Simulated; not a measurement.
## Run report: Al₁₇N₁₅ (charge −1), geometry relaxation (part 3 of 3)

Al₁₇N₁₅ (defect cell, 32 atoms in the cell, total charge −1); DFT PBE, scalar-relativistic, plane waves, PAW, spin-polarised; cutoff 420 eV, 2×2×2 k-mesh, Gaussian smearing of 0.01 eV, collinear spins. The structure derives from a Materials Project entry. It belongs to a series of runs on one base structure; here: Al on a N site (c), charge -1, atoms relaxed at the host's cell.

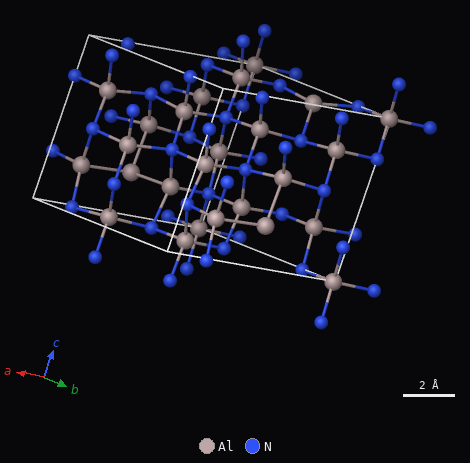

**Figure 1.** The geometry at step 3 of the log (ball-and-stick view of the cell of the calculation, seen at an oblique angle; bonded neighbours outside the cell are drawn too).

## The program's output, continued
```
  k-point 2 ↑: bands = ["-7.8271", "-6.9353", "-6.8236", "-6.8228", "-6.6246", "-6.2216", "-6.1518", "-6.1514", "-6.1400", "-5.8235", "-5.7795", "-5.6583", "-5.6578", "-5.6011", "-5.4259", "1.1685", "1.2608", "1.6618", "1.6620", "1.9511", "2.1819", "2.1822", "2.4350", "2.4353", "2.4533", "2.6373", "3.0554", "3.1434", "3.1438", "3.2379", "3.3092", "3.6455", "3.8592", "3.8596", "4.4434", "4.5137", "4.5138", "4.6054", "4.8425", "5.0462", "5.0469", "5.0712", "5.0868", "5.2809", "5.2813", "5.3507", "5.4415", "5.5537", "5.5541", "5.5599", "5.8891", "5.9294", "5.9297", "6.1116", "6.2096", "6.2099", "6.2495", "6.3625", "6.3626", "6.4689", "6.7644", "9.0615", "9.4707", "9.4720", "10.4338", "11.2265", "11.2828", "12.4640", "12.4661", "12.7649", "13.2475", "13.7176", "13.8158", "13.8413", "13.8447", "14.0559", "14.0972", "14.4972", "14.5744", "14.5769", "15.2492", "15.4458", "15.5683", "15.5687", "15.8880", "15.8892", "16.3602", "16.4144", "16.6196", "16.6206", "16.7896", "16.7899", "16.9131", "16.9687", "16.9988", "17.0514"]
  k-point 3 ↓: bands = ["-7.8052", "-6.9596", "-6.8089", "-6.7532", "-6.6002", "-6.2109", "-6.1387", "-6.1250", "-6.1100", "-5.7978", "-5.7783", "-5.6367", "-5.5926", "-5.5602", "-5.4286", "1.1804", "1.3930", "1.6737", "1.7099", "2.0704", "2.1868", "2.2008", "2.4321", "2.4493", "2.4728", "2.6731", "3.1388", "3.1547", "3.1641", "3.2219", "3.3446", "3.6850", "3.8433", "3.9107", "4.5226", "4.5590", "4.5759", "4.6285", "4.9978", "5.0404", "5.0745", "5.0950", "5.1716", "5.2442", "5.2783", "5.3497", "5.5075", "5.5828", "5.5872", "5.6013", "5.9310", "5.9386", "5.9587", "6.1047", "6.1869", "6.2260", "6.2435", "6.3865", "6.4110", "6.4964", "6.9441", "9.3122", "9.6128", "10.1187", "10.4789", "11.3089", "11.4737", "12.4534", "12.4949", "12.8525", "13.3144", "13.6927", "13.8247", "13.8648", "14.0032", "14.0222", "14.2765", "14.5483", "14.6225", "14.6994", "15.4147", "15.5077", "15.5697", "15.6429", "15.9296", "16.0231", "16.4039", "16.4762", "16.4948", "16.6148", "16.8917", "16.9227", "16.9373", "17.0557", "17.0824", "17.1709"]
--- Relaxed structure (5 steps of the walk, 5 accepted, 0 SCFs on fresh bases) ---
  F+E_penalty+E_count = -14919.96306601 eV   max|allowed force component| = 4.173e-3 eV/Å
  atoms:
    - { symbol: Al, position: [0.5088198997459826, 0.3021484910477012, 0.2592480045497215] }
    - { symbol: Al, position: [0.26033907863514244, 0.25148825172678607, 0.5026380679759344] }
    - { symbol: Al, position: [-0.010948872390909747, 0.23598101556838535, 0.7398649188097872] }
    - { symbol: Al, position: [0.7924851955182999, 0.00010843012840161537, 0.24145434551260858] }
    - { symbol: Al, position: [0.7520043789902899, 0.2516720584073878, 0.011278089500607075] }
    - { symbol: Al, position: [0.49101036601133635, 0.00014100678059050797, 0.544082223638596] }
    - { symbol: Al, position: [0.2462399334258622, -0.00017122631778798691, 0.7609775269204122] }
    - { symbol: Al, position: [0.008705025600959204, 0.7483145132045514, 0.25101042478743946] }
    - { symbol: Al, position: [1.010134583403799, 0.99985597045626, 0.9970548918036558] }
    - { symbol: Al, position: [0.7529729193336605, 0.7638581403585709, 0.5037543253521178] }
    - { symbol: Al, position: [0.5001827139699783, 0.7481141834843106, 0.7593925554593364] }
    - { symbol: Al, position: [0.2473513786224726, 0.5084149168844097, 0.2497251449857719] }
    - { symbol: Al, position: [0.20622560379132593, 0.6975717934970346, -0.04338779106760174] }
    - { symbol: Al, position: [-0.009505417847766765, 0.4913527103001412, 0.4894223205981465] }
    - { symbol: Al, position: [0.7387718880226501, 0.49131048163148483, 0.7412361589379213] }
    - { symbol: Al, position: [0.49895729282455514, 0.5083183934920462, -0.0020404697924391226] }
    - { symbol: Al, position: [0.49883148789674353, -0.00042762139934755805, 0.2504014929231666] }
    - { symbol: N, position: [0.2367115016871118, -8.915763675321209e-5, 0.5141073925528403] }
    - { symbol: N, position: [-0.0004040546058521888, -0.00010977868127637347, 0.7504333564044059] }
    - { symbol: N, position: [0.75965060019643, 0.7444249268727469, 0.25021592217662614] }
    - { symbol: N, position: [0.7631697440529936, -0.00010915923660892446, -0.012420517083534033] }
    - { symbol: N, position: [0.4995419279844503, 0.744163643223259, 0.5106533957114568] }
    - { symbol: N, position: [0.23922900397993915, 0.7393088208087922, 0.7339956051665434] }
    - { symbol: N, position: [-0.00036287641195519027, 0.4999673082093709, 0.2503415618702272] }
    - { symbol: N, position: [-0.016395869633248072, 0.7394838499660522, -0.009939107581565298] }
    - { symbol: N, position: [0.7625463166674373, 0.5264252714637018, 0.5132186132900465] }
    - { symbol: N, position: [0.49954742643868233, 0.4998217651051873, 0.7502869043327676] }
    - { symbol: N, position: [0.24418747437329114, 0.2601632087806276, 0.25045690244328295] }
    - { symbol: N, position: [0.23603591154951145, 0.4734074305408914, -0.013311854045392202] }
    - { symbol: N, position: [0.015366843090440174, 0.25548571768473377, 0.5058467977679831] }
    - { symbol: N, position: [0.7554483921115106, 0.2557976376271418, 0.7667087020941308] }
    - { symbol: N, position: [0.499765615864876, 0.2602770610212072, -0.0052236450950014085] }
--- Löwdin populations: 32 sites ---
  site symbol       q [e]    m [muB]
     0     Al      2.2121     0.0592
     1     Al      1.9383     0.0020
     2     Al      1.9327     0.0040
     3     Al      2.2116     0.0609
     4     Al      1.9382     0.0016
     5     Al      2.2155     0.0520
     6     Al      1.9326     0.0041
     7     Al      1.9381     0.0023
     8     Al      1.9331     0.0040
     9     Al      1.9330     0.0040
    10     Al      1.9380     0.0018
    11     Al      1.9380     0.0023
    12     Al      2.2147     0.0534
    13     Al      1.9383     0.0016
    14     Al      1.9381     0.0020
    15     Al      1.9382     0.0019
    16     Al      3.5110     0.4465
    17      N      6.0266    -0.0038
    18      N      6.0626     0.0043
    19      N      6.0077     0.0348
    20      N      6.0267    -0.0031
    21      N      6.0084     0.0324
    22      N      6.0091     0.0311
    23      N      6.0508     0.0090
    24      N      6.0081     0.0333
    25      N      6.0267    -0.0033
    26      N      6.0508     0.0090
    27      N      6.0076     0.0349
    28      N      6.0266    -0.0037
    29      N      6.0083     0.0334
    30      N      6.0090     0.0311
    31      N      6.0086     0.0327
  spilling = 0.008354 (of n_electrons = 127.000000)
```

## File populations.tsv
```
# site	symbol	l	j	q_up	q_dn
# orbitals = lowdin
# n_electrons = 127.000000
# spilling = 0.008354
0	Al	0_3S	-	0.301073	0.293305
0	Al	1_3P	-	0.834571	0.783138
1	Al	0_3S	-	0.281588	0.280539
1	Al	1_3P	-	0.688553	0.687607
2	Al	0_3S	-	0.279927	0.279612
2	Al	1_3P	-	0.688455	0.684745
3	Al	0_3S	-	0.301414	0.293276
3	Al	1_3P	-	0.834831	0.782046
4	Al	0_3S	-	0.281332	0.280450
4	Al	1_3P	-	0.688573	0.687878
5	Al	0_3S	-	0.300457	0.293955
5	Al	1_3P	-	0.833292	0.787800
6	Al	0_3S	-	0.279917	0.279617
6	Al	1_3P	-	0.688460	0.684648
7	Al	0_3S	-	0.281678	0.280575
7	Al	1_3P	-	0.688483	0.687328
8	Al	0_3S	-	0.280015	0.279638
8	Al	1_3P	-	0.688512	0.684907
9	Al	0_3S	-	0.279975	0.279611
9	Al	1_3P	-	0.688487	0.684893
10	Al	0_3S	-	0.281432	0.280498
10	Al	1_3P	-	0.688500	0.687588
11	Al	0_3S	-	0.281638	0.280548
11	Al	1_3P	-	0.688478	0.687314
12	Al	0_3S	-	0.300543	0.293803
12	Al	1_3P	-	0.833519	0.786826
13	Al	0_3S	-	0.281340	0.280445
13	Al	1_3P	-	0.688588	0.687902
14	Al	0_3S	-	0.281486	0.280512
14	Al	1_3P	-	0.688523	0.687542
15	Al	0_3S	-	0.281502	0.280494
15	Al	1_3P	-	0.688541	0.687664
16	Al	0_3S	-	0.417628	0.408582
16	Al	1_3P	-	1.561128	1.123642
17	N	0_2S	-	0.703772	0.704941
17	N	1_2P	-	2.307617	2.310255
18	N	0_2S	-	0.694427	0.693412
18	N	1_2P	-	2.339015	2.335755
19	N	0_2S	-	0.710638	0.705033
19	N	1_2P	-	2.310616	2.281434
20	N	0_2S	-	0.703789	0.704915
20	N	1_2P	-	2.307982	2.309994
21	N	0_2S	-	0.710355	0.705198
21	N	1_2P	-	2.310063	2.282789
22	N	0_2S	-	0.710166	0.705282
22	N	1_2P	-	2.309955	2.283697
23	N	0_2S	-	0.697573	0.696043
23	N	1_2P	-	2.332326	2.324843
24	N	0_2S	-	0.710507	0.705180
24	N	1_2P	-	2.310188	2.282182
25	N	0_2S	-	0.703785	0.704926
25	N	1_2P	-	2.307907	2.310078
26	N	0_2S	-	0.697577	0.696047
26	N	1_2P	-	2.332311	2.324820
27	N	0_2S	-	0.710691	0.705064
27	N	1_2P	-	2.310574	2.281280
28	N	0_2S	-	0.703725	0.704891
28	N	1_2P	-	2.307731	2.310295
29	N	0_2S	-	0.710453	0.705144
29	N	1_2P	-	2.310396	2.282351
30	N	0_2S	-	0.710160	0.705289
30	N	1_2P	-	2.309890	2.283710
31	N	0_2S	-	0.710358	0.705185
31	N	1_2P	-	2.310293	2.282800
```

## Trajectory as extended XYZ (Å, eV, eV/Å), 3 of the 5 frames kept, from step=1 to step=5
```
32
Lattice="-4.4032 4.4032 -4.4032 4.4032 -4.4032 -4.4032 -4.4032 -4.4032 4.4032" Properties=species:S:1:pos:R:3:forces:R:3 step=1 energy=-14919.75325
Al   -2.0709   -0.2569   -2.4833    0.1069   0.9214   0.9198
Al   -2.2542   -2.1837   -0.0376    0.0143   0.2267  -0.0521
Al   -2.1749   -4.3394    2.2647    0.2001  -0.0195   0.0318
Al   -4.5427    2.4407   -2.4659    0.2967  -0.8363   0.7872
Al   -2.2388    2.1690   -4.3883    0.0171  -0.0420   0.0137
Al   -4.5742   -0.2456    0.2881    0.6577   0.6016  -0.8876
Al   -4.4306   -2.2701    2.2657   -0.2091  -0.0163   0.0493
Al    2.1646   -4.3746   -2.2093   -0.0116  -0.0039  -0.0647
Al   -4.4303   -4.3392   -4.4605   -0.2341  -0.0254  -0.0924
Al   -2.1744   -2.2705   -4.4615    0.2086  -0.0134  -0.1251
Al   -2.2542   -4.4241   -2.1578   -0.0192  -0.2104   0.1467
Al    0.0372   -2.2344   -2.2095    0.0138   0.0300  -0.0280
Al    2.3558   -1.9662   -4.1273   -0.3098  -0.4013  -0.5718
Al    0.0363   -4.3749    0.0146   -0.0605   0.0433  -0.0052
Al   -4.3511   -2.1837   -2.1581   -0.0411   0.1817   0.1344
Al    0.0525   -0.0210   -4.4410   -0.0108  -0.2000  -0.0400
Al   -3.2792    1.0907   -1.0775   -0.3591  -0.1073  -0.1742
N    -3.2949   -1.2176    1.2241   -0.0745  -0.2872   0.3702
N    -3.3026   -3.3051    3.3052    0.0127   0.0057   0.0363
N    -1.1314   -1.0675   -5.5178   -0.5441   0.4870  -0.0185
N    -3.2950    3.4152   -3.4182    0.0411   0.3285  -0.3886
N    -1.1627   -3.3133   -3.2276   -0.3548  -0.0231   0.3550
N    -1.0716   -5.4717   -1.0805    0.6521   0.5886   0.0173
N     1.1006   -3.3046   -1.0973    0.0046  -0.0129   0.0094
N     3.3638   -3.2954   -3.2277    0.3260   0.0851   0.3541
N    -3.3102   -1.2185   -3.4199   -0.1937  -0.4698  -0.5341
N    -3.3025   -3.3039   -1.0979    0.0072   0.0013  -0.0235
N    -1.0698   -1.1381   -1.1149    0.5035  -0.5071  -0.1016
N     1.0929   -0.9885   -3.1803    0.0376   0.2752   0.3486
N    -1.1631   -3.2952    1.0323   -0.1645   0.1442  -0.2275
N    -5.5344   -1.1371   -1.0803   -0.6477  -0.5555   0.0181
N    -1.0385    1.0898   -3.3712    0.1345  -0.1889  -0.2571
32
Lattice="-4.4032 4.4032 -4.4032 4.4032 -4.4032 -4.4032 -4.4032 -4.4032 4.4032" Properties=species:S:1:pos:R:3:forces:R:3 step=3 energy=-14919.96080
Al   -2.0584   -0.2353   -2.4341    0.1570   0.0740   0.0770
Al   -2.2524   -2.1727   -0.0405    0.0069  -0.0031   0.0082
Al   -2.1698   -4.3430    2.2667   -0.0144  -0.0293  -0.0090
Al   -4.5468    2.4245   -2.4250   -0.0711  -0.0256   0.0096
Al   -2.2539    2.1526   -4.3678    0.0165   0.0355  -0.0448
Al   -4.5590   -0.2323    0.2347    0.0175  -0.0302  -0.0233
Al   -4.4378   -2.2678    2.2673    0.0193   0.0350  -0.0111
Al    2.1509   -4.3615   -2.2307    0.0157  -0.0167   0.0379
Al   -4.4381   -4.3437   -4.4615    0.0221  -0.0208   0.0307
Al   -2.1683   -2.2688   -4.4639   -0.0190   0.0310   0.0401
Al   -2.2536   -4.4368   -2.1506    0.0195   0.0051  -0.0268
Al    0.0507   -2.2492   -2.2303   -0.0177   0.0083   0.0291
Al    2.3555   -1.9717   -4.1684    0.0218  -0.0024  -0.0223
Al    0.0509   -4.3584    0.0352   -0.0059  -0.0378  -0.0393
Al   -4.3523   -2.1723   -2.1499   -0.0055   0.0039  -0.0247
Al    0.0503   -0.0325   -4.4447   -0.0090  -0.0014   0.0046
Al   -3.2963    1.0936   -1.0895   -0.0171   0.0061  -0.0015
N    -3.3090   -1.2201    1.2209    0.0164  -0.0227   0.0182
N    -3.3038   -3.3060    3.3063   -0.0019  -0.0013  -0.0095
N    -1.1681   -1.0364   -5.5218    0.0012   0.0214  -0.0171
N    -3.3091    3.4148   -3.4135    0.0421   0.0393  -0.0334
N    -1.1715   -3.3279   -3.2283   -0.0243   0.0344   0.0249
N    -1.0300   -5.4350   -1.0761    0.0080   0.0216   0.0165
N     1.1010   -3.3053   -1.0984   -0.0009   0.0029   0.0047
N     3.3732   -3.2818   -3.2263    0.0006  -0.0206  -0.0004
N    -3.2959   -1.2196   -3.4157   -0.0985  -0.0779  -0.0723
N    -3.3022   -3.3044   -1.0962   -0.0018  -0.0007   0.0070
N    -1.0327   -1.1723   -1.1187   -0.0199  -0.0067  -0.0371
N     1.1056   -0.9871   -3.1838   -0.0245   0.0308   0.0242
N    -1.1701   -3.2837    1.0347    0.0134   0.0173   0.0110
N    -5.5758   -1.1727   -1.0760   -0.0203  -0.0326   0.0128
N    -1.0318    1.0775   -3.3706   -0.0263  -0.0368   0.0163
32
Lattice="-4.4032 4.4032 -4.4032 4.4032 -4.4032 -4.4032 -4.4032 -4.4032 4.4032" Properties=species:S:1:pos:R:3:forces:R:3 step=5 energy=-14919.96307
Al   -2.0515   -0.2315   -2.4293    0.0033   0.0003   0.0009
Al   -2.2522   -2.1742   -0.0405   -0.0010  -0.0016  -0.0017
Al   -2.1705   -4.3450    2.2669   -0.0006   0.0005   0.0004
Al   -4.5521    2.4258   -2.4268   -0.0014   0.0031  -0.0031
Al   -2.2527    2.1534   -4.3697    0.0000  -0.0002   0.0008
Al   -4.5571   -0.2343    0.2331    0.0022  -0.0015   0.0035
Al   -4.4357   -2.2657    2.2672    0.0015  -0.0001   0.0006
Al    2.1514   -4.3619   -2.2280    0.0003   0.0014   0.0008
Al   -4.4355   -4.3449   -4.4601    0.0021   0.0021   0.0009
Al   -2.1702   -2.2660   -4.4608   -0.0002  -0.0014   0.0016
Al   -2.2521   -4.4354   -2.1527   -0.0006   0.0000   0.0000
Al    0.0499   -2.2491   -2.2282    0.0007  -0.0015  -0.0020
Al    2.3545   -1.9724   -4.1706   -0.0011  -0.0015   0.0017
Al    0.0504   -4.3604    0.0334    0.0024  -0.0012   0.0014
Al   -4.3534   -2.1742   -2.1525    0.0030   0.0003  -0.0014
Al    0.0502   -0.0322   -4.4442    0.0025  -0.0015  -0.0016
Al   -3.3009    1.0958   -1.0920   -0.0042   0.0019  -0.0018
N    -3.3064   -1.2210    1.2218   -0.0015   0.0024  -0.0018
N    -3.3030   -3.3056    3.3066   -0.0002   0.0003  -0.0010
N    -1.1688   -1.0347   -5.5210    0.0003  -0.0011  -0.0009
N    -3.3062    3.4155   -3.4146   -0.0005  -0.0017   0.0016
N    -1.1714   -3.3256   -3.2278   -0.0002  -0.0007  -0.0003
N    -1.0300   -5.4338   -1.0768   -0.0019  -0.0037   0.0002
N     1.1007   -3.3053   -1.0975   -0.0013   0.0002  -0.0004
N     3.3720   -3.2845   -3.2276   -0.0022  -0.0004  -0.0033
N    -3.2995   -1.2201   -3.4158    0.0001   0.0016   0.0025
N    -3.3024   -3.3049   -1.0968   -0.0014   0.0006   0.0007
N    -1.0325   -1.1731   -1.1179   -0.0037   0.0017  -0.0002
N     1.1038   -0.9866   -3.1824    0.0026   0.0003   0.0018
N    -1.1700   -3.2846    1.0347    0.0006   0.0013  -0.0006
N    -5.5760   -1.1759   -1.0767    0.0019   0.0011   0.0011
N    -1.0315    1.0775   -3.3696   -0.0013  -0.0012  -0.0006
```

## Results in brief

| quantity | value |
| --- | --- |
| outcome | converged |
| electrons treated | 127 |
| free energy | −14919.9631 eV |
| Fermi energy | 9.692 eV |
| gap on the k-point mesh | 0.16 eV |
| net moment of the cell | 1.00 μB |
| integrated absolute moment | 1.17 μB |
| final volume | 341.47 Å³ |
| largest force (length of the vector) at the end | 0.005 eV/Å |
| hardware | 4 threads of Arm Neoverse V1, 24 GiB of memory available, shared host |
| wall time | 84 s (CPU time 5.5 min) |
| peak memory | 1 GiB |

The cell is charged and computed with a neutralising background, so its energy and pressure depend on the cell and aren't those of a real crystal. The mesh needn't hold the band edges, so the true gap of this method can differ. The k-point mesh may be coarse for a cell of this size, so the results may not be converged.
